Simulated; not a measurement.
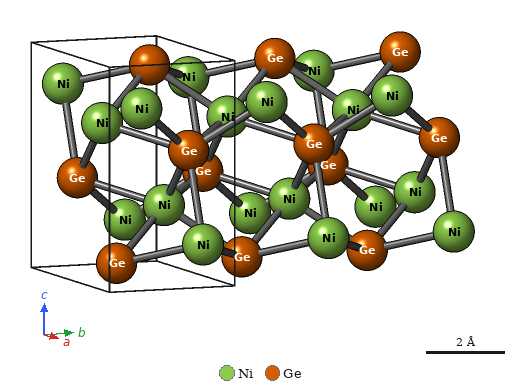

Reference structure: crystalline NiGe (set up in Pnma). The picture is a ball-and-stick view of the cell of the calculation, repeated 1 × 3 × 1 with one cell outlined, seen slightly off an axis.

Computed with DFT PBE, scalar-relativistic, plane waves, PAW. Set-up: plane-wave cutoff 420 eV; k-point mesh 8 × 10 × 6; occupations gaussian; smearing width 0.1 eV; no spin polarisation.

The variant: The volume is changed by +10.0 %. The cell's shape and the atoms are relaxed at that volume.

Input file:
```yaml
crystal:
  lattice:
    - [5.5275859556, 0.0, 0.0]
    - [0.0, 3.5964591017, 0.0]
    - [0.0, 0.0, 6.0766033605]
  atoms:
    - { symbol: Ni, position: [0.9973012329, 0.75, 0.1947245264] }
    - { symbol: Ni, position: [0.0026987671, 0.25, 0.8052754736] }
    - { symbol: Ni, position: [0.5026987671, 0.25, 0.6947245264] }
    - { symbol: Ni, position: [0.4973012329, 0.75, 0.3052754736] }
    - { symbol: Ge, position: [0.8058422887, 0.75, 0.5867651958] }
    - { symbol: Ge, position: [0.1941577113, 0.25, 0.4132348042] }
    - { symbol: Ge, position: [0.6941577113, 0.25, 0.0867651958] }
    - { symbol: Ge, position: [0.3058422887, 0.75, 0.9132348042] }
basis:
  ecutwfc: 420
kpoints:
  mp_grid: { grid: [8, 10, 6] }
hamiltonian:
  xc: pbe
scf:
  occupations: { method: gaussian, width: 0.1 }
output:
  forces: true
  stress: true
  eigenvalues: true
relax:
  adjacent_minimum: "off"
  f_tol: 0.01
  max_steps: 30
  cell: { stress_tol: 0.1, fix: [volume] }
```

Command:
```bash
dft run input.yaml --threads 2 --pin off --max-ram 5120MiB --backend cpu --events-out ev --progress --plain --runs-dir out
```

Q: What is the effect?

A: The volume changes by +10.0 %, with a 5.397 → 5.485 Å (+1.6 %), b 3.481 → 3.605 Å (+3.6 %), c 5.846 → 6.109 Å (+4.5 %). The largest moves relative to the cell, 0.057 Å, are those of Ni1, Ni2, Ni3 and Ni4. Ni4 goes along [1 0 −2]. Largest moves by element: Ni 0.057 Å, Ge 0.044 Å. Near-neighbour distances before and after: Ge–Ni 2.526 → 2.605 Å, Ge–Ni 2.468 → 2.539 Å, Ge–Ni 2.415 → 2.482 Å, Ge–Ni 2.354 → 2.409 Å. The space group stays Pnma (No. 62). Energy change: +47.3 meV per atom. Pressure: 0.0 GPa before, −9.9 GPa after. It is metallic before and after.

The changed structure in the same view:

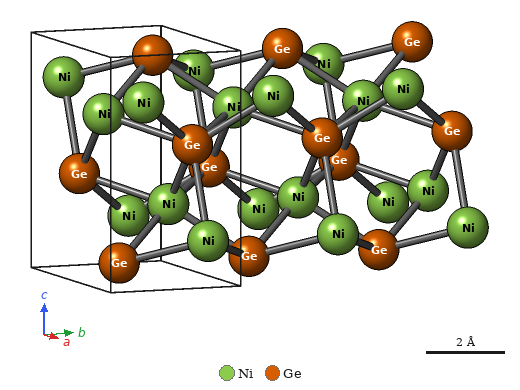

Wall-clock times with 8 atoms in the input: PBE single point, 3.8 min; PBE fixed-volume relaxation, 5.3 min. They ran on 2 threads of Intel Xeon at 2.7 GHz. Each time covers all that its run computed. The hosts were shared with other jobs. The program was a development build.
